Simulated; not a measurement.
# CeNiAs: single-point calculation

- system: CeNiAs (P-6m2, 6 atoms in the cell)
- method: DFT PBE, scalar-relativistic, plane waves, PAW

The structure derives from a Materials Project entry. The run did not end well. It belongs to a series of runs on one base structure; here: ferromagnetic, doubled cell. Figures and captions count atoms from 1; the log counts them from 0 in places.

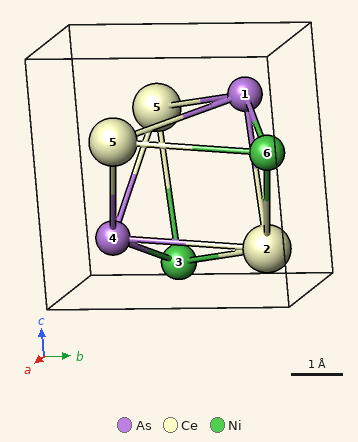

Figure 1. The structure (ball-and-stick view of the reduced cell, seen slightly off an axis; atoms are numbered from 1 in the order of the input). An atom can appear more than once, as a periodic image. Near neighbours in the periodic cell (some may lie outside the picture): As has 6 Ce at 3.10 Å and 3 Ni at 2.37 Å; Ce has 6 As at 3.10 Å and 6 Ni at 3.10 Å; Ni has 3 As at 2.37 Å and 6 Ce at 3.10 Å.

## What the run reported

| quantity | value |
| --- | --- |
| outcome | stopped at the time limit |
| space group (tolerance 0.01 Å) | P-6m2 (187) |
| hardware | 2 threads of Arm Neoverse V2, 24 GiB of memory available, shared host |
| wall time | 5.1 min (CPU time 9.9 min) |
| peak memory | 1.8 GiB |

## What went wrong

The run was cut off by its time limit, so the output is incomplete.

## The input
```yaml
crystal:
  lattice:
    - [4.1101311245, 0.0, 0.0]
    - [-2.0550655623, 3.5594779667, 3.9762271579]
    - [0.0, 0.0, 7.9524543159]
  atoms:
    - { symbol: As, position: [1.0, 1.0, 0.25] }
    - { symbol: Ce, position: [0.6666666667, 0.3333333333, 0.8333333333], spin: 1.0 }
    - { symbol: Ni, position: [0.3333333333, 0.6666666667, 0.9166666667], spin: 0.8 }
    - { symbol: As, position: [1.0, 1.0, 0.75] }
    - { symbol: Ce, position: [0.6666666667, 0.3333333333, 0.3333333333], spin: 1.0 }
    - { symbol: Ni, position: [0.3333333333, 0.6666666667, 0.4166666667], spin: 0.8 }
basis:
  ecutwfc: 420
  ecutrho_ratio: 4
kpoints:
  mp_grid: { grid: [10, 10, 10] }
hamiltonian:
  xc: pbe
scf:
  occupations: { method: gaussian, width: 0.05 }
output:
  forces: true
  stress: true
  eigenvalues: true
  populations: true
magnetization:
  spin_polarized: true
```

Run as:
```bash
dft run input.yaml --threads 2 --pin off --max-ram 2662MiB --backend cpu --events-out ev --progress --plain --runs-dir out
```

## Output
```
Ce: projections on atomic orbitals take those of the free atom [Kr 4d10] 4f1 5s2 5p6 5d1 6s2, of charge +0.00 (hamiltonian.pseudopotentials.projection_atoms); the dataset's partial waves leave at most 1.4e-5 of an orbital's norm unspanned inside its sphere
band count auto-derived: 64 (N_el = 90.0; filled up to band 45; 57 by the electrons, moments and atoms)
Engine: dft, aarch64-unknown-linux-gnu
Pseudopotentials: kind: paw
Pseudopotential: As, paw, valence charge 15, recommended cutoff 420 eV (normal), As.paw
Pseudopotential: Ce, paw, valence charge 12, recommended cutoff 420 eV (normal), Ce.paw
Pseudopotential: Ni, paw, valence charge 18, recommended cutoff 420 eV (normal), Ni.paw
Functional definition: PBE
  parameter kappa = 0.804
  parameter beta = 0.06672455060314922
  exchange = pbe_x(kappa = kappa, mu = beta*pi^2/3)
  correlation = pbe_c(beta = beta)
Crystal: 6 atoms, lattice volume = 116.344 Å³
Basis set: ecut = 420 eV, 2289 PW (Γ), exchange–correlation on 60×80×108 points (8 copies of the dense FFT grid, shifted against one another)
Bands: 64, of which v1, the nominal top of the filled ones, is band 45 counted from 1 (44 counted from 0)
Symmetry: 8 space group operations
Space group: P-6m2 (ITA 187), of the structure as read, at distance tolerance 4.9e-5 Å
Magnetic group: BNS 187.209 (UNI 1439), of the structure as read, at distance tolerance 4.9e-5 Å
k-points: 171 of 1000 (time reversal used)
Non-local potential: As, projectors of the file, l = 0: 2, l = 1: 2, l = 2: 3, l = 3: 1
Non-local potential: Ce, projectors of the file, l = 0: 3, l = 1: 2, l = 2: 2, l = 3: 3
Non-local potential: Ni, projectors of the file, l = 0: 3, l = 1: 2, l = 2: 3, l = 3: 1
PAW form: soft (Blöchl's): semilocal exchange-correlation on the pseudo side does not see the compensation charge
PAW one-centre angular grid: As, 590 points (default); XC on 64 Gauss nodes
PAW one-centre angular grid: Ce, 590 points (default); XC on 64 Gauss nodes
PAW one-centre angular grid: Ni, 590 points (default); XC on 64 Gauss nodes
Initial density: superposition of atomic densities (chi_scale 0.1, normalization cell, long waves kept (reshape's long-wave potential 0.00 eV rms))
Starting moments: Σ|m| = 3.6 μB on 4 of 6 sites
Initial wavefunctions: pseudopotential atomic-orbital guess
Functional: x = pbe(κ = 0.804, μ = 0.2195149727645171), c = pbe(β = 0.06672455060314922)
SCF iter   1: F=—  HF=-34547.750827 eV  |F-HF|=—  |Δ(HF+E_count)|=         —  Δρ=9.67e-2 (↑7.90e-2 ↓9.67e-2)  dr2=1.47e1  dr2_m=2.87e0  M=0.587 μB ∫|m|=0.671 μB  β_m=0.30  ethr=3.10e-3  ⟨swp⟩=4.5  Hψ=87227  notcnv=0  defer=2
Mixer restart at iter 1: flushing history
preconditioner: auto → Kerker (q_TF=auto, 2.614 Å⁻¹)  [metal: Δε(μ)=0.001 eV  Ē_g=7.895 eV  σ=0.050 eV  W_gap=0.02  n_scr=40 (ndim 8)  ℏωp=24.3 eV  f_vac=0.001  D(μ)=7.09/eV (n_scr^D=64)]
spin=Collinear: Kerker preconditioning applied to the charge; magnetization (m = ρ↑ − ρ↓) channel mixes plain (no charge-response kernel on spin).
SCF iter   2: F=—  HF=-34548.541231 eV  |F-HF|=—  |Δ(HF+E_count)|=   7.90e-1  Δρ=6.47e-2 (↑5.76e-2 ↓6.47e-2)  dr2=6.92e0  dr2_m=1.45e0  M=0.545 μB ∫|m|=0.611 μB  β_m=0.60  ethr=3.10e-3  ⟨swp⟩=3.6  Hψ=39462  notcnv=0  defer=4455
SCF iter   3: F=—  HF=-34548.954744 eV  |F-HF|=—  |Δ(HF+E_count)|=   4.14e-1  Δρ=4.09e-2 (↑3.06e-2 ↓4.09e-2)  dr2=4.60e0  dr2_m=1.49e-1  M=1.009 μB ∫|m|=1.026 μB  β_m=0.49  ethr=3.10e-3  ⟨swp⟩=8.1  Hψ=68347  notcnv=1  defer=3087
SCF iter   4: F=—  HF=-34548.675044 eV  |F-HF|=—  |Δ(HF+E_count)|=   2.80e-1  Δρ=1.39e-2 (↑1.39e-2 ↓8.25e-3)  dr2=2.86e-1  dr2_m=7.41e-2  M=1.007 μB ∫|m|=1.036 μB  β_m=0.74  ethr=3.10e-3  ⟨swp⟩=4.3  Hψ=39086  notcnv=0  defer=2476
SCF iter   5: F=—  HF=-34548.940647 eV  |F-HF|=—  |Δ(HF+E_count)|=   2.66e-1  Δρ=1.01e-2 (↑4.41e-3 ↓1.01e-2)  dr2=1.49e-1  dr2_m=3.09e-2  M=1.332 μB ∫|m|=1.438 μB  β_m=0.83  ethr=3.18e-4  ⟨swp⟩=6.2  Hψ=63544  notcnv=0  defer=1917
SCF iter   6: F=—  HF=-34548.979072 eV  |F-HF|=—  |Δ(HF+E_count)|=   3.84e-2  Δρ=5.81e-3 (↑5.81e-3 ↓1.77e-3)  dr2=3.90e-2  dr2_m=1.29e-2  M=1.516 μB ∫|m|=1.749 μB  β_m=0.83  ethr=1.65e-4  ⟨swp⟩=3.1  Hψ=42910  notcnv=0  defer=1817
SCF iter   7: F=—  HF=-34549.010709 eV  |F-HF|=—  |Δ(HF+E_count)|=   3.16e-2  Δρ=2.93e-3 (↑2.93e-3 ↓1.09e-3)  dr2=1.77e-2  dr2_m=2.42e-3  M=1.595 μB ∫|m|=1.901 μB  β_m=0.91  ethr=4.33e-5  ⟨swp⟩=3.6  Hψ=47960  notcnv=0  defer=1776
SCF iter   8: F=—  HF=-34549.013601 eV  |F-HF|=—  |Δ(HF+E_count)|=   2.89e-3  Δρ=1.32e-3 (↑1.32e-3 ↓8.30e-4)  dr2=1.92e-3  dr2_m=6.28e-4  M=1.651 μB ∫|m|=2.007 μB  β_m=0.87  ethr=1.97e-5  ⟨swp⟩=3.7  Hψ=48344  notcnv=0  defer=1890
SCF iter   9: F=—  HF=-34549.014922 eV  |F-HF|=—  |Δ(HF+E_count)|=   1.32e-3  Δρ=1.07e-3 (↑6.93e-4 ↓1.07e-3)  dr2=2.64e-3  dr2_m=8.31e-5  M=1.656 μB ∫|m|=2.007 μB  β_m=0.93  ethr=2.13e-6  ⟨swp⟩=2.6  Hψ=44624  notcnv=0  defer=1884
SCF iter  10: F=—  HF=-34549.014974 eV  |F-HF|=—  |Δ(HF+E_count)|=   5.22e-5  Δρ=4.08e-4 (↑3.54e-4 ↓4.08e-4)  dr2=5.74e-4  dr2_m=1.23e-5  M=1.680 μB ∫|m|=2.045 μB  β_m=0.96  ethr=2.13e-6  ⟨swp⟩=2.1  Hψ=28867  notcnv=0  defer=1875
SCF iter  11: F=—  HF=-34549.015088 eV  |F-HF|=—  |Δ(HF+E_count)|=   1.13e-4  Δρ=2.74e-4 (↑2.74e-4 ↓1.52e-4)  dr2=1.47e-4  dr2_m=7.76e-6  M=1.688 μB ∫|m|=2.059 μB  β_m=0.98  ethr=6.37e-7  ⟨swp⟩=2.1  Hψ=35225  notcnv=0  defer=1879
SCF iter  12: F=—  HF=-34549.015101 eV  |F-HF|=—  |Δ(HF+E_count)|=   1.35e-5  Δρ=1.06e-4 (↑5.70e-5 ↓1.06e-4)  dr2=2.16e-5  dr2_m=1.51e-6  M=1.689 μB ∫|m|=2.060 μB  β_m=0.96  ethr=1.64e-7  ⟨swp⟩=2.0  Hψ=29528  notcnv=0  defer=1876
SCF iter  13: F=—  HF=-34549.015735 eV  |F-HF|=—  |Δ(HF+E_count)|=   6.33e-4  Δρ=3.90e-5 (↑2.91e-5 ↓3.90e-5)  dr2=4.17e-6  dr2_m=4.60e-7  M=1.691 μB ∫|m|=2.065 μB  β_m=0.98  ethr=2.40e-8  ⟨swp⟩=2.0  Hψ=31660  notcnv=0  defer=1876
SCF iter  14: F=—  HF=-34549.015739 eV  |F-HF|=—  |Δ(HF+E_count)|=   4.68e-6  Δρ=5.42e-5 (↑4.12e-5 ↓5.42e-5)  dr2=7.43e-6  dr2_m=7.22e-8  M=1.693 μB ∫|m|=2.068 μB  β_m=0.98  ethr=4.63e-9  ⟨swp⟩=2.1  Hψ=36288  notcnv=0  defer=1877
SCF iter  15: F=—  HF=-34549.015739 eV  |F-HF|=—  |Δ(HF+E_count)|=   6.08e-7  Δρ=6.43e-6 (↑6.43e-6 ↓4.44e-6)  dr2=1.08e-7  dr2_m=1.01e-8  M=1.694 μB ∫|m|=2.069 μB  β_m=0.98  ethr=4.63e-9  ⟨swp⟩=2.0  Hψ=28047  notcnv=0  defer=1876
SCF iter  16: F=—  HF=-34549.015739 eV  |F-HF|=—  |Δ(HF+E_count)|=   1.61e-8  Δρ=3.92e-6 (↑3.92e-6 ↓9.20e-7)  dr2=1.81e-8  dr2_m=4.82e-9  M=1.694 μB ∫|m|=2.070 μB  β_m=0.91  ethr=1.20e-10  ⟨swp⟩=2.5  Hψ=35551  notcnv=0  defer=1876
SCF iter  17: F=—  HF=-34549.015739 eV  |F-HF|=—  |Δ(HF+E_count)|=   1.67e-8  Δρ=1.72e-6 (↑1.72e-6 ↓6.93e-7)  dr2=6.54e-9  dr2_m=4.08e-10  M=1.694 μB ∫|m|=2.070 μB  β_m=0.96  ethr=2.01e-11  ⟨swp⟩=2.1  Hψ=34574  notcnv=0  defer=1876
SCF iter  18: F=—  HF=-34549.015739 eV  |F-HF|=—  |Δ(HF+E_count)|=   3.77e-9  Δρ=8.72e-7 (↑8.72e-7 ↓2.66e-7)  dr2=9.74e-10  dr2_m=2.18e-10  M=1.694 μB ∫|m|=2.070 μB  β_m=0.81  ethr=7.27e-12  ⟨swp⟩=2.1  Hψ=35775  notcnv=0  defer=1876
```

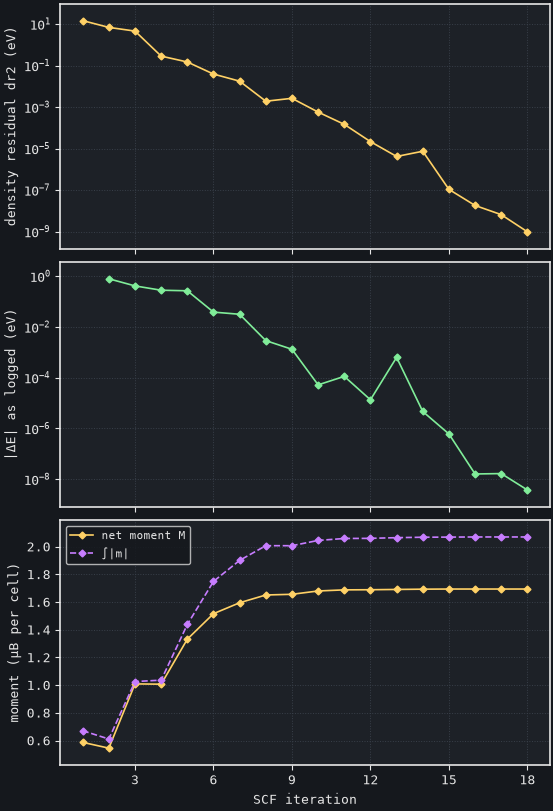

Figure 2. Convergence of the self-consistent field: density residual dr2, size of the energy change and magnetic moment against the SCF iteration. The run ended after 18 iterations. The net moment goes from 0.6 to 1.7 μB per cell.
